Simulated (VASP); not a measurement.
**Run report: WS$_{2}$, optical-spectrum calculation (part 4 of 4)**

WS$_{2}$ (P-3m1, 12 atoms in the cell); Kohn-Sham DFT of a periodic cell, PBE, VASP PAW PBE potentials, recommended, no spin polarisation (VASP 6.6.1); cutoff 520 eV, 7×7×1 k-mesh, Gaussian smearing of 0.02 eV. The structure derives from a Materials Project entry.

Geometry of the input (Å; fractional positions):
```
3.1831  0.0000  0.0000
-1.5916  2.7567  0.0000
0.0000  0.0000  35.1806
W  0.3333  0.6667  0.5923
W  0.3333  0.6667  0.2234
W  0.6667  0.3333  0.7766
W  0.6667  0.3333  0.4077
S  0.3333  0.6667  0.8211
S  0.3333  0.6667  0.4520
S  0.6667  0.3333  0.6366
S  0.6667  0.3333  0.2677
S  0.3333  0.6667  0.7323
S  0.3333  0.6667  0.3634
S  0.6667  0.3333  0.5480
S  0.6667  0.3333  0.1789
```

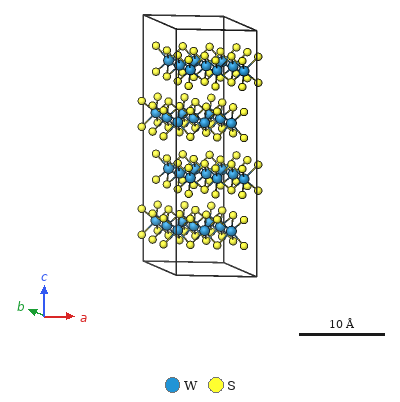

*The input geometry (ball-and-stick view of the 3 × 3 repeat of the cell, with the vacuum cut short, seen slightly off an axis; bonded neighbours outside the cell are drawn too).*

**Parts of OUTCAR, continued**
```
  frequency dependent IMAGINARY DIELECTRIC FUNCTION (independent particle, no local field effects) current-current
     E(ev)      X         Y         Z        XY        YZ        ZX
  --------------------------------------------------------------------------------------------------------------
     0.00000     0.00000     0.00000     0.00000     0.00000     0.00000    -0.00000
     1.04947     0.00000     0.00000     0.00000     0.00000     0.00000     0.00000
     2.09893     0.00000     0.00000     0.00000     0.00000     0.00000    -0.00000
     3.14840    25.85364    25.85364     0.33935    -0.00000     0.00000     0.00000
     4.19787     9.46939     9.46939     3.27293    -0.00000     0.00000    -0.00000
     5.24733     8.11925     8.11925     0.91472    -0.00000     0.00000     0.00000
     6.29680     8.59724     8.59724     8.75042     0.00000    -0.00000     0.00000
     7.34627     4.96040     4.96040     4.29730     0.00000     0.00000     0.00000
     8.39573     3.00295     3.00295     4.77396     0.00000    -0.00000     0.00000
     9.44520     2.52167     2.52167     8.24474     0.00000    -0.00000     0.00000
    10.49466     3.35304     3.35304     6.83694     0.00000     0.00000     0.00000
    11.54413     2.89574     2.89574     2.45835     0.00000     0.00000     0.00000
    12.59360     2.40144     2.40144     1.54033     0.00000    -0.00000    -0.00000
    13.64306     0.86796     0.86796     1.69761     0.00000     0.00000    -0.00000
    14.69253     1.48143     1.48143     0.75403     0.00000    -0.00000    -0.00000
    15.74200     0.57030     0.57030     0.37475     0.00000    -0.00000     0.00000
    16.79146     0.13414     0.13414     0.13140     0.00000     0.00000     0.00000
    17.84093     0.09974     0.09974     0.10327     0.00000    -0.00000    -0.00000
    18.89040     0.00006     0.00006     0.01118     0.00000     0.00000     0.00000
    19.93986     0.00154     0.00154     0.01719     0.00000     0.00000     0.00000
    20.98933     0.01058     0.01058     0.03022    -0.00000     0.00000     0.00000
    22.03880     0.00196     0.00196     0.01552     0.00000     0.00000     0.00000
    23.08826     0.00798     0.00798     0.01024     0.00000     0.00000     0.00000
    24.13773     0.00834     0.00834     0.01271     0.00000     0.00000     0.00000
    25.18719     0.03392     0.03392     0.01414    -0.00000     0.00000     0.00000
    26.23666     0.00273     0.00273     0.00066    -0.00000    -0.00000     0.00000
    27.28613     0.00001     0.00001     0.00000     0.00000    -0.00000     0.00000
    28.33559     0.00000     0.00000     0.00000     0.00000     0.00000     0.00000
    29.38506     0.00000     0.00000     0.00000     0.00000     0.00000     0.00000
    30.43453     0.00000     0.00000     0.00000     0.00000     0.00000     0.00000
    31.48399     0.00000     0.00000     0.00000     0.00000     0.00000     0.00000
    32.53346     0.00000     0.00000     0.00000     0.00000     0.00000     0.00000
    33.58293     0.00000     0.00000     0.00000     0.00000     0.00000     0.00000
    34.63239     0.00000     0.00000     0.00000     0.00000     0.00000     0.00000
    35.68186     0.00000     0.00000     0.00000     0.00000     0.00000     0.00000
    36.73133     0.00000     0.00000     0.00000     0.00000     0.00000     0.00000
    37.78079     0.00000     0.00000     0.00000     0.00000     0.00000     0.00000
    38.83026     0.00000     0.00000     0.00000     0.00000     0.00000     0.00000
    39.87972     0.00000     0.00000     0.00000     0.00000    -0.00000     0.00000
    40.92919     1.78008     1.78008     0.65907    -0.00000     0.00000     0.00000
    41.97866     0.80310     0.80310     0.71551     0.00000     0.00000     0.00000
    43.02812     0.11217     0.11217     0.51963     0.00000     0.00000     0.00000
    44.07759     0.13041     0.13041     0.06948     0.00000     0.00000     0.00000
    45.12706     0.08712     0.08712     0.02236     0.00000     0.00000     0.00000
    46.17652     0.04553     0.04553     0.01547     0.00000     0.00000     0.00000
    47.22599     0.06617     0.06617     0.08943     0.00000     0.00000     0.00000
    48.27546     0.05736     0.05736     0.03629     0.00000     0.00000     0.00000
    49.32492     0.02093     0.02093     0.02499    -0.00000     0.00000     0.00000
    50.37439     0.10816     0.10816     0.07993     0.00000    -0.00000     0.00000
    51.42386     0.00681     0.00681     0.02495     0.00000    -0.00000     0.00000
    52.47332     0.00000     0.00000     0.00000     0.00000     0.00000     0.00000
    53.52279     0.00000     0.00000     0.00000     0.00000     0.00000     0.00000
    54.57226     0.00000     0.00000     0.00000     0.00000     0.00000     0.00000
    55.62172     0.00000     0.00000     0.00000     0.00000     0.00000     0.00000
    56.67119     0.00000     0.00000     0.00000     0.00000     0.00000     0.00000
    57.72065     0.00000     0.00000     0.00000     0.00000     0.00000     0.00000
    58.77012     0.00000     0.00000     0.00000     0.00000     0.00000     0.00000
    59.81959     0.00000     0.00000     0.00000     0.00000     0.00000     0.00000
    60.86905     0.00000     0.00000     0.00000     0.00000     0.00000     0.00000
    61.91852     0.00000     0.00000     0.00000     0.00000     0.00000     0.00000
    62.96799     0.00000     0.00000     0.00000     0.00000     0.00000     0.00000
    64.01745     0.00000     0.00000     0.00000     0.00000     0.00000     0.00000
    65.06692     0.00000     0.00000     0.00000     0.00000     0.00000     0.00000
    66.11639     0.00000     0.00000     0.00000     0.00000     0.00000     0.00000
    67.16585     0.00000     0.00000     0.00000     0.00000     0.00000     0.00000
    68.21532     0.00000     0.00000     0.00000     0.00000     0.00000     0.00000
    69.26479     0.00000     0.00000     0.00000     0.00000     0.00000     0.00000
    70.31425     0.00000     0.00000     0.00000     0.00000     0.00000     0.00000
    71.36372     0.00000     0.00000     0.00000     0.00000     0.00000     0.00000
    72.41318     0.00000     0.00000     0.00000     0.00000     0.00000     0.00000
    73.46265     0.00000     0.00000     0.00000     0.00000     0.00000     0.00000
    74.51212     0.00000     0.00000     0.00000     0.00000     0.00000     0.00000
    75.56158     0.00000     0.00000     0.00000     0.00000     0.00000     0.00000
    76.61105     0.00000     0.00000     0.00000     0.00000    -0.00000     0.00000
    77.66052     0.00000     0.00000     0.00000     0.00000     0.00000     0.00000
    78.70998     0.00000     0.00000     0.00000     0.00000     0.00000    -0.00000
    79.75945     0.00000     0.00000     0.00000     0.00000     0.00000    -0.00000
    80.80892     0.00000     0.00000     0.00000     0.00000    -0.00000    -0.00000
    81.85838     0.00000     0.00000     0.00000     0.00000     0.00000     0.00000
    82.90785     0.00001     0.00001     0.00001    -0.00000     0.00000     0.00000
    83.95732     0.00002     0.00002     0.00002     0.00000    -0.00000     0.00000
    85.00678     0.00001     0.00001     0.00001     0.00000    -0.00000     0.00000
    86.05625     0.00002     0.00002     0.00001     0.00000    -0.00000    -0.00000
    87.10572     0.00000     0.00000     0.00000    -0.00000     0.00000     0.00000
    88.15518     0.00000     0.00000     0.00000     0.00000     0.00000     0.00000
    89.20465     0.00000     0.00000     0.00000     0.00000     0.00000     0.00000
    90.25411     0.00000     0.00000     0.00000     0.00000     0.00000     0.00000
    91.30358     0.00000     0.00000     0.00000     0.00000     0.00000     0.00000
    92.35305     0.00000     0.00000     0.00000     0.00000     0.00000     0.00000
    93.40251     0.00000     0.00000     0.00000     0.00000     0.00000     0.00000
    94.45198     0.00000     0.00000     0.00000     0.00000     0.00000     0.00000
    95.50145     0.00000     0.00000     0.00000     0.00000     0.00000     0.00000
    96.55091     0.00000     0.00000     0.00000     0.00000     0.00000     0.00000
    97.60038     0.00000     0.00000     0.00000     0.00000     0.00000     0.00000
    98.64985     0.00000     0.00000     0.00000     0.00000     0.00000     0.00000
    99.69931     0.00000     0.00000     0.00000     0.00000     0.00000     0.00000
   100.74878     0.00000     0.00000     0.00000     0.00000     0.00000     0.00000
   101.79825     0.00000     0.00000     0.00000     0.00000     0.00000     0.00000
   102.84771     0.00000     0.00000     0.00000     0.00000     0.00000     0.00000
   103.89718     0.00000     0.00000     0.00000     0.00000     0.00000     0.00000

  frequency dependent      REAL DIELECTRIC FUNCTION (independent particle, no local field effects) current-current
     E(ev)        X           Y           Z          XY          YZ          ZX
  --------------------------------------------------------------------------------------------------------------
     0.00000    10.05936    10.05936     6.05935    -0.00000     0.00000    -0.00000
     1.04947    10.91155    10.91155     6.23329    -0.00000     0.00000    -0.00000
     2.09893    17.01461    17.01461     6.96894    -0.00000     0.00000    -0.00000
     3.14840     3.89515     3.89515     7.86784     0.00000     0.00000    -0.00000
     4.19787     2.40366     2.40366     8.31378     0.00000     0.00000    -0.00000
     5.24733     1.59193     1.59193    11.29193     0.00000    -0.00000     0.00000
     6.29680    -1.93671    -1.93671    -1.56199    -0.00000     0.00000     0.00000
     7.34627    -1.51755    -1.51755     1.29233    -0.00000     0.00000     0.00000
     8.39573    -1.65690    -1.65690     4.04276    -0.00000    -0.00000    -0.00000
     9.44520    -1.33842    -1.33842    -1.93977     0.00000     0.00000     0.00000
    10.49466    -0.40446    -0.40446    -1.17416    -0.00000     0.00000    -0.00000
    11.54413    -1.06173    -1.06173    -2.42434     0.00000    -0.00000    -0.00000
    12.59360    -1.20616    -1.20616    -1.67739     0.00000    -0.00000    -0.00000
    13.64306    -1.43939    -1.43939    -1.22674     0.00000     0.00000    -0.00000
    14.69253    -1.29055    -1.29055    -1.56654     0.00000     0.00000    -0.00000
    15.74200    -0.72535    -0.72535    -0.98883     0.00000    -0.00000     0.00000
    16.79146    -0.55622    -0.55622    -0.51293     0.00000    -0.00000    -0.00000
    17.84093    -0.30017    -0.30017    -0.35063     0.00000    -0.00000    -0.00000
    18.89040    -0.11294    -0.11294    -0.09473     0.00000    -0.00000    -0.00000
    19.93986     0.09313     0.09313     0.07742     0.00000    -0.00000    -0.00000
    20.98933     0.23331     0.23331     0.20572     0.00000    -0.00000    -0.00000
    22.03880     0.33733     0.33733     0.31589     0.00000    -0.00000    -0.00000
    23.08826     0.41860     0.41860     0.39314     0.00000    -0.00000    -0.00000
    24.13773     0.48821     0.48821     0.47434     0.00000    -0.00000    -0.00000
    25.18719     0.54194     0.54194     0.51809     0.00000    -0.00000    -0.00000
    26.23666     0.58610     0.58610     0.56267     0.00000    -0.00000    -0.00000
    27.28613     0.63477     0.63477     0.61382     0.00000    -0.00000    -0.00000
    28.33559     0.67554     0.67554     0.65606     0.00000    -0.00000    -0.00000
    29.38506     0.71175     0.71175     0.69317     0.00000    -0.00000    -0.00000
    30.43453     0.74484     0.74484     0.72679     0.00000    -0.00000    -0.00000
    31.48399     0.77584     0.77584     0.75798     0.00000    -0.00000    -0.00000
    32.53346     0.80569     0.80569     0.78765     0.00000    -0.00000    -0.00000
    33.58293     0.83546     0.83546     0.81677     0.00000    -0.00000    -0.00000
    34.63239     0.86649     0.86649     0.84655     0.00000    -0.00000    -0.00000
    35.68186     0.90088     0.90088     0.87873     0.00000    -0.00000    -0.00000
    36.73133     0.94242     0.94242     0.91638     0.00000    -0.00000    -0.00000
    37.78079     0.99940     0.99940     0.96606    -0.00000    -0.00000    -0.00000
    38.83026     1.09628     1.09628     1.04680    -0.00000     0.00000    -0.00000
    39.87972     1.38499     1.38499     1.27819    -0.00000     0.00000    -0.00000
    40.92919     1.16583     1.16583     1.12037    -0.00000     0.00000    -0.00000
    41.97866     0.27941     0.27941     0.60318     0.00000    -0.00000     0.00000
    43.02812     0.48425     0.48425     0.61284     0.00000     0.00000     0.00000
    44.07759     0.62523     0.62523     0.52670     0.00000    -0.00000     0.00000
    45.12706     0.71814     0.71814     0.64229     0.00000    -0.00000    -0.00000
    46.17652     0.74404     0.74404     0.70172     0.00000    -0.00000     0.00000
    47.22599     0.77753     0.77753     0.76032     0.00000     0.00000     0.00000
    48.27546     0.76002     0.76002     0.73062     0.00000    -0.00000    -0.00000
    49.32492     0.78868     0.78868     0.78114     0.00000     0.00000     0.00000
    50.37439     0.79738     0.79738     0.79227    -0.00000    -0.00000     0.00000
    51.42386     0.77901     0.77901     0.77160     0.00000    -0.00000     0.00000
    52.47332     0.80747     0.80747     0.80661     0.00000    -0.00000     0.00000
    53.52279     0.82680     0.82680     0.82591     0.00000    -0.00000     0.00000
    54.57226     0.84035     0.84035     0.83949     0.00000    -0.00000    -0.00000
    55.62172     0.85114     0.85114     0.85031     0.00000    -0.00000    -0.00000
    56.67119     0.86021     0.86021     0.85940     0.00000    -0.00000    -0.00000
    57.72065     0.86807     0.86807     0.86727     0.00000    -0.00000    -0.00000
    58.77012     0.87501     0.87501     0.87422     0.00000    -0.00000    -0.00000
    59.81959     0.88121     0.88121     0.88045     0.00000    -0.00000    -0.00000
    60.86905     0.88682     0.88682     0.88607     0.00000    -0.00000    -0.00000
    61.91852     0.89193     0.89193     0.89120     0.00000    -0.00000    -0.00000
    62.96799     0.89662     0.89662     0.89590     0.00000    -0.00000    -0.00000
    64.01745     0.90094     0.90094     0.90024     0.00000    -0.00000    -0.00000
    65.06692     0.90495     0.90495     0.90426     0.00000    -0.00000    -0.00000
    66.11639     0.90867     0.90867     0.90799     0.00000    -0.00000    -0.00000
    67.16585     0.91214     0.91214     0.91148     0.00000    -0.00000    -0.00000
    68.21532     0.91539     0.91539     0.91474     0.00000    -0.00000    -0.00000
    69.26479     0.91844     0.91844     0.91780     0.00000    -0.00000    -0.00000
    70.31425     0.92130     0.92130     0.92068     0.00000    -0.00000    -0.00000
    71.36372     0.92400     0.92400     0.92339     0.00000    -0.00000    -0.00000
    72.41318     0.92655     0.92655     0.92595     0.00000    -0.00000    -0.00000
    73.46265     0.92895     0.92895     0.92837     0.00000    -0.00000    -0.00000
    74.51212     0.93123     0.93123     0.93066     0.00000    -0.00000    -0.00000
    75.56158     0.93340     0.93340     0.93283     0.00000    -0.00000    -0.00000
    76.61105     0.93545     0.93545     0.93490     0.00000    -0.00000    -0.00000
    77.66052     0.93740     0.93740     0.93686     0.00000    -0.00000    -0.00000
    78.70998     0.93926     0.93926     0.93873     0.00000    -0.00000    -0.00000
    79.75945     0.94103     0.94103     0.94052     0.00000    -0.00000    -0.00000
    80.80892     0.94272     0.94272     0.94222     0.00000    -0.00000    -0.00000
    81.85838     0.94434     0.94434     0.94385     0.00000    -0.00000    -0.00000
    82.90785     0.94588     0.94588     0.94540     0.00000    -0.00000    -0.00000
    83.95732     0.94735     0.94735     0.94688     0.00000    -0.00000    -0.00000
    85.00678     0.94877     0.94877     0.94831     0.00000    -0.00000    -0.00000
    86.05625     0.95012     0.95012     0.94966     0.00000    -0.00000    -0.00000
    87.10572     0.95140     0.95140     0.95097     0.00000    -0.00000    -0.00000
    88.15518     0.95266     0.95266     0.95222     0.00000    -0.00000    -0.00000
    89.20465     0.95386     0.95386     0.95343     0.00000    -0.00000    -0.00000
    90.25411     0.95501     0.95501     0.95459     0.00000    -0.00000    -0.00000
    91.30358     0.95611     0.95611     0.95571     0.00000    -0.00000    -0.00000
    92.35305     0.95718     0.95718     0.95678     0.00000    -0.00000    -0.00000
    93.40251     0.95820     0.95820     0.95781     0.00000    -0.00000    -0.00000
    94.45198     0.95919     0.95919     0.95881     0.00000    -0.00000    -0.00000
    95.50145     0.96014     0.96014     0.95976     0.00000    -0.00000    -0.00000
    96.55091     0.96106     0.96106     0.96069     0.00000    -0.00000    -0.00000
    97.60038     0.96194     0.96194     0.96158     0.00000    -0.00000    -0.00000
    98.64985     0.96280     0.96280     0.96244     0.00000    -0.00000    -0.00000
    99.69931     0.96362     0.96362     0.96327     0.00000    -0.00000    -0.00000
   100.74878     0.96442     0.96442     0.96408     0.00000    -0.00000    -0.00000
   101.79825     0.96519     0.96519     0.96485     0.00000    -0.00000    -0.00000
   102.84771     0.96594     0.96594     0.96561     0.00000    -0.00000    -0.00000
   103.89718     0.96666     0.96666     0.96633     0.00000    -0.00000    -0.00000
```

**CONTCAR**
```
WS2
   1.00000000000000
     3.1831225544000001    0.0000000000000000    0.0000000000000000
    -1.5915612772000001    2.7566649955000000    0.0000000000000000
     0.0000000000000000    0.0000000000000000   35.1805582101000027
  W               S
     4     8
Direct
     0.3333333332999970    0.6666666667000030    0.5923166099999975
     0.3333333332999970    0.6666666667000030    0.2233999999999980
     0.6666666667000030    0.3333333332999970    0.7766000000000020
     0.6666666667000030    0.3333333332999970    0.4076833900000025
     0.3333333332999970    0.6666666667000030    0.8211496400000016
     0.3333333332999970    0.6666666667000030    0.4520236899999972
     0.6666666667000030    0.3333333332999970    0.6366210699999968
     0.6666666667000030    0.3333333332999970    0.2677418399999993
     0.3333333332999970    0.6666666667000030    0.7322581600000007
     0.3333333332999970    0.6666666667000030    0.3633789300000032
     0.6666666667000030    0.3333333332999970    0.5479763100000028
     0.6666666667000030    0.3333333332999970    0.1788503599999984

  0.00000000E+00  0.00000000E+00  0.00000000E+00
  0.00000000E+00  0.00000000E+00  0.00000000E+00
  0.00000000E+00  0.00000000E+00  0.00000000E+00
  0.00000000E+00  0.00000000E+00  0.00000000E+00
  0.00000000E+00  0.00000000E+00  0.00000000E+00
  0.00000000E+00  0.00000000E+00  0.00000000E+00
  0.00000000E+00  0.00000000E+00  0.00000000E+00
  0.00000000E+00  0.00000000E+00  0.00000000E+00
  0.00000000E+00  0.00000000E+00  0.00000000E+00
  0.00000000E+00  0.00000000E+00  0.00000000E+00
  0.00000000E+00  0.00000000E+00  0.00000000E+00
  0.00000000E+00  0.00000000E+00  0.00000000E+00
```

**Results in brief**

| quantity | value |
| --- | --- |
| outcome | converged |
| space group (tolerance 0.01 Å) | P-3m1 (164) |
| electrons treated | 104 |
| free energy | −94.6610 eV |
| Fermi energy of the self-consistent step | 3.556 eV |
| gap on the k-point mesh | 1.42 eV |
| pressure | 1.17 GPa |
| largest force (length of the vector) | 0.233 eV/Å |
| hardware | 1 thread of Intel Xeon (Sapphire Rapids), 64 GiB of memory available, shared host |
| wall time | 4.7 min |
| peak memory | 0.68 GiB |

Spin–orbit coupling is left out, which matters for W.
